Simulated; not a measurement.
A series of calculations on W2N3

**1. Relaxation**

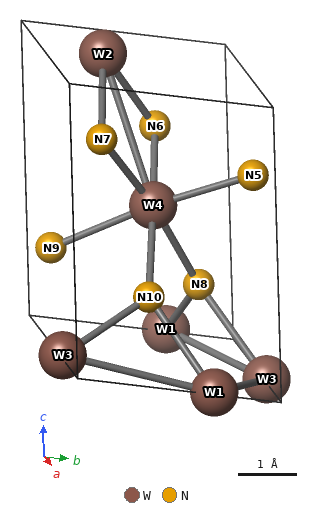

This is the input geometry for a relaxation of solid W₂N₃ (set up in Cm). Style: ball-and-stick. Shown: the cell of the calculation, slightly off an axis.

Case: relaxed at 30 GPa.

All numbers below come from an electronic-structure code, DFT PBEsol, scalar-relativistic, plane waves, PAW.

The input:
```yaml
crystal:
  lattice:
    - [2.4201018314, -4.1625284171, 0.0017833224]
    - [2.4201018314, 4.1625284171, 0.0017833224]
    - [-1.6261257303, 0.0, 4.8806859571]
  atoms:
    - { symbol: W, position: [0.0055086823, 0.6693156907, 0.0084587775] }
    - { symbol: W, position: [0.323648407, 0.323648407, 0.9836177004] }
    - { symbol: W, position: [0.6693156907, 0.0055086823, 0.0084587775] }
    - { symbol: W, position: [0.5081337788, 0.5081337788, 0.5237921865] }
    - { symbol: "N", position: [0.9114434129, 0.9114434129, 0.7447173252] }
    - { symbol: "N", position: [0.2456910814, 0.5873346551, 0.7426909999] }
    - { symbol: "N", position: [0.5873346551, 0.2456910814, 0.7426909999] }
    - { symbol: "N", position: [0.4210545666, 0.7411873675, 0.2551114146] }
    - { symbol: "N", position: [0.094019358, 0.094019358, 0.257350384] }
    - { symbol: "N", position: [0.7411873675, 0.4210545666, 0.2551114146] }
basis:
  ecutwfc: 420
kpoints:
  mp_grid: { grid: [8, 8, 8] }
hamiltonian:
  xc: pbesol
scf:
  occupations: { method: gaussian, width: 0.1 }
output:
  forces: true
  stress: true
  eigenvalues: true
relax:
  adjacent_minimum: "off"
  f_tol: 0.008
  max_steps: 50
  cell: { stress_tol: 0.08, p_target: 30.0 }
```

Command:
```bash
dft run input.yaml --threads 2 --pin off --max-ram 5120MiB --backend cpu --events-out ev --progress --plain --runs-dir out
```

**What does the optimiser find from here?**

The largest moves relative to the cell, 0.028 Å, are those of N5, N6 and N7. N7 goes roughly along [0 −3 −2]. Largest moves by element: N 0.028 Å, W 0.004 Å. Cell: a = b 4.815 → 4.824 Å (+0.2 %), c 5.144 → 5.134 Å (−0.2 %). Volume +0.1 %. Among the contacts that change: W2–N9 2.051 → 2.076 Å, W2–N10 2.045 → 2.068 Å, W2–N6 2.028 → 2.047 Å, W1–N5 2.058 → 2.077 Å. The space group stays Cm (No. 8). The energy falls by 7.5 meV per atom in 5 accepted moves (6 points after the start). With the target pressure of 30 GPa, the enthalpy E + pV changes by −4.9 meV per atom. The largest force component goes from 0.5 to 0.0029 eV/Å. The pressure goes from 34.44 to 30.01 GPa. At 1 point the geometry stayed and the basis and grid were re-selected for the new cell (energy shift of 0.1 meV per atom at most each time).

History of the run:

| step | E − E(0), meV/atom | largest force component, eV/Å | pressure, GPa | volume, Å³/atom | note |
| --- | --- | --- | --- | --- | --- |
| 0 | 0.00 | 0.5021 | 34.44 | 9.836 |  |
| 1 | -6.08 | 0.2490 | 30.42 | 9.844 |  |
| 2 | -9.48 | 0.0584 | 29.51 | 9.861 |  |
| 3 | -7.24 | 0.0270 | 30.04 | 9.849 |  |
| 4 | -7.43 | 0.0154 | 30.00 | 9.850 |  |
| 5 | -7.41 | 0.0029 | 30.00 | 9.850 |  |
| 6 | -7.47 | 0.0029 | 30.01 | 9.850 | same geometry, new basis |

**2. Relaxation**

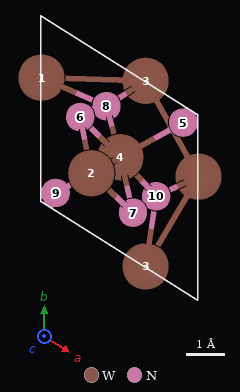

This is the input geometry for a relaxation of solid W₂N₃ (set up in Cm). Style: ball-and-stick. Shown: the cell of the calculation, along the c axis.

Case: relaxed at -3 GPa.

Level of theory: DFT PBEsol, scalar-relativistic, plane waves, PAW.

Input file:
```yaml
crystal:
  lattice:
    - [2.5126301599, -4.3234955298, 0.0008979198]
    - [2.5126301599, 4.3234955298, 0.0008979198]
    - [-1.6902399754, 0.0, 5.0926785789]
  atoms:
    - { symbol: W, position: [0.0058626755, 0.6691603395, 0.0083405955] }
    - { symbol: W, position: [0.3231374554, 0.3231374554, 0.984006943] }
    - { symbol: W, position: [0.6691603395, 0.0058626755, 0.0083405955] }
    - { symbol: W, position: [0.5083600199, 0.5083600199, 0.5231040776] }
    - { symbol: "N", position: [0.9082678698, 0.9082678698, 0.7494858578] }
    - { symbol: "N", position: [0.2523386235, 0.5883776501, 0.7471516878] }
    - { symbol: "N", position: [0.5883776501, 0.2523386235, 0.7471516878] }
    - { symbol: "N", position: [0.4195896971, 0.736173463, 0.2507439145] }
    - { symbol: "N", position: [0.0960692063, 0.0960692063, 0.2529307061] }
    - { symbol: "N", position: [0.736173463, 0.4195896971, 0.2507439145] }
basis:
  ecutwfc: 420
kpoints:
  mp_grid: { grid: [8, 8, 8] }
hamiltonian:
  xc: pbesol
scf:
  occupations: { method: gaussian, width: 0.1 }
output:
  forces: true
  stress: true
  eigenvalues: true
relax:
  adjacent_minimum: "off"
  f_tol: 0.008
  max_steps: 50
  cell: { stress_tol: 0.08, p_target: -3.0 }
```

Run as
```bash
dft run input.yaml --threads 2 --pin off --max-ram 5120MiB --backend cpu --events-out ev --progress --plain --runs-dir out
```

### Predict the outcome.

After 6 accepted moves (8 points after the start) the energy has fallen by 8.4 meV per atom. With the target pressure of -3 GPa, the enthalpy E + pV changes by −4.8 meV per atom. The largest force component goes from 0.31 to 0.00029 eV/Å. Pressure: −9.57 GPa at the start and −3.00 GPa at the end. The SCF was repeated twice at an unchanged geometry on a basis and grid sized afresh for the cell, which shifted the energy by 0.6 meV per atom at most. The largest moves relative to the cell, 0.008 Å, are those of N6 and N7. N6 goes roughly along [3 0 2]. By element the largest moves are N 0.008 Å, W 0.001 Å. The volume changes by −1.7 %, with a = b 5.001 → 4.970 Å (−0.6 %), c 5.366 → 5.338 Å (−0.5 %). Among the contacts that change: W2–N10 2.099 → 2.081 Å, W1–W2 2.880 → 2.861 Å, W1–W2 (another image) 2.933 → 2.916 Å, W1–N5 2.118 → 2.101 Å. The space group stays Cm (No. 8).

**3. Series**

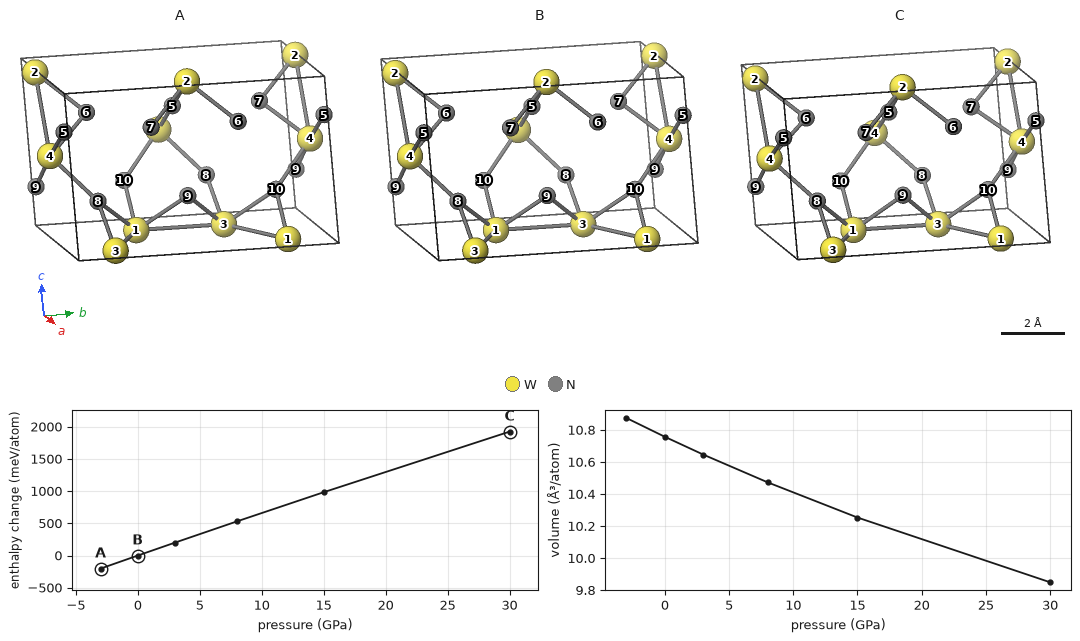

Members of a series of calculations on solid W$_{2}$N$_{3}$ (set up in Cm), marked on the first curve. A ball-and-stick model of the conventional cell (2 times the calculation's cell), seen slightly off an axis. Lengths and directions refer to the drawn axes.

Computed with an electronic-structure code, DFT PBEsol, scalar-relativistic, plane waves, PAW. Set-up: plane-wave cutoff 420 eV; k-point mesh 8 × 8 × 8; occupations gaussian; smearing width 0.1 eV; no spin polarisation.

Q: Describe the series.

A: The structure is relaxed at several pressures. A (pressure −3.0 GPa): enthalpy change −203 meV/atom, volume 10.87 Å³ per atom. B (pressure 0.0 GPa): enthalpy change 0.0 meV/atom, volume 10.76 Å³ per atom. C (pressure 30.0 GPa): enthalpy change 1923 meV/atom, volume 9.85 Å³ per atom. The rest compares A with C. Cell: a 4.994 → 4.850 Å (−2.9 %), b 8.594 → 8.340 Å (−3.0 %), c 5.338 → 5.134 Å (−3.8 %). Volume −9.4 %. Among the bonded contacts that change: W–W 2.892 → 2.770 to 2.800 Å, W–W 2.971 → 2.859 Å, W–W 2.731 → 2.635 Å.

Timing: 6 of the runs behind this (inputs of 10 atoms) took 78 s to 7.8 min of wall time each (median 98 s), on 2 threads of AMD EPYC 9R45 (Zen 5) or Arm Neoverse V1. For example: PBEsol cell relaxation, 7.8 min. The hosts were shared, and the program was a development build.
